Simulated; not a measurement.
Cell and atoms:

```cif
data_structure
_symmetry_space_group_name_H-M 'P 1'
_symmetry_Int_Tables_number 1
_cell_length_a 4.8515
_cell_length_b 5.4298
_cell_length_c 3.6350
_cell_angle_alpha 90.000
_cell_angle_beta 90.000
_cell_angle_gamma 90.000
_cell_volume 95.76
loop_
_atom_site_label
_atom_site_type_symbol
_atom_site_fract_x
_atom_site_fract_y
_atom_site_fract_z
_atom_site_occupancy
Mg1 Mg 0.00000 0.00000 0.00000 1
Tl1 Tl 0.00000 0.50000 0.50000 1
Mg2 Mg 0.50000 0.50000 0.00000 1
Tl2 Tl 0.50000 0.00000 0.50000 1
```

Question: Interpret the file: composition, symmetry and coordination.

Answer: The formula is MgTl. The lattice is base-centred orthorhombic and the space group Cmmm (No. 65). Content of the cell: 2 Mg, 2 Tl (Z = 2). Mg is linked to eight Tl in a distorted cubic arrangement at 3.03 to 3.27 Å. Tl is coordinated by eight Mg in a distorted cubic arrangement at 3.03 to 3.27 Å. The bonds build a three-dimensional framework.

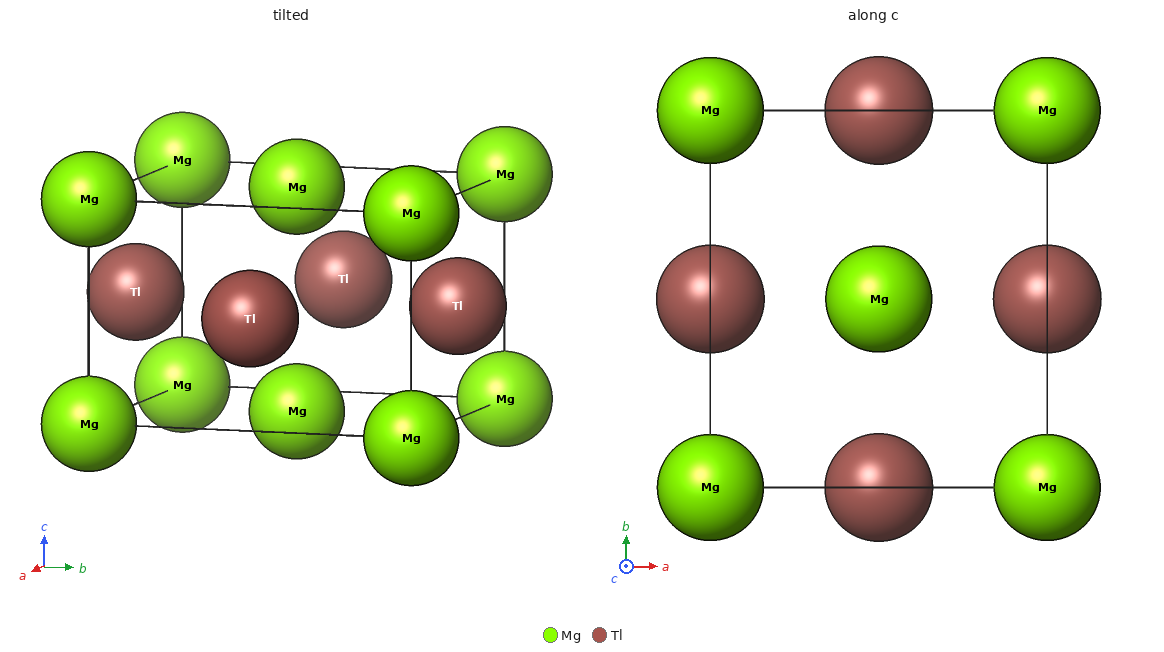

The crystal in a spheres-only representation, seen slightly off an axis and along the c axis. The box is the conventional unit cell; atoms on or close to its faces, edges and corners are drawn wherever they repeat.

The model was built from a structure as deposited in the Crystallography Open Database. The cell was then strained or its atoms displaced on purpose. It was run through an electronic-structure code as a DFT input.

Run time: the PBEsol single point behind this (2 atoms in its input) took 19 s on one thread (processor not recorded). Launch command: `dft run input.yaml --threads 1 --pin off --max-ram 1228MiB --backend cpu --events-out ev --progress --plain --runs-dir out`. The program was a development build.
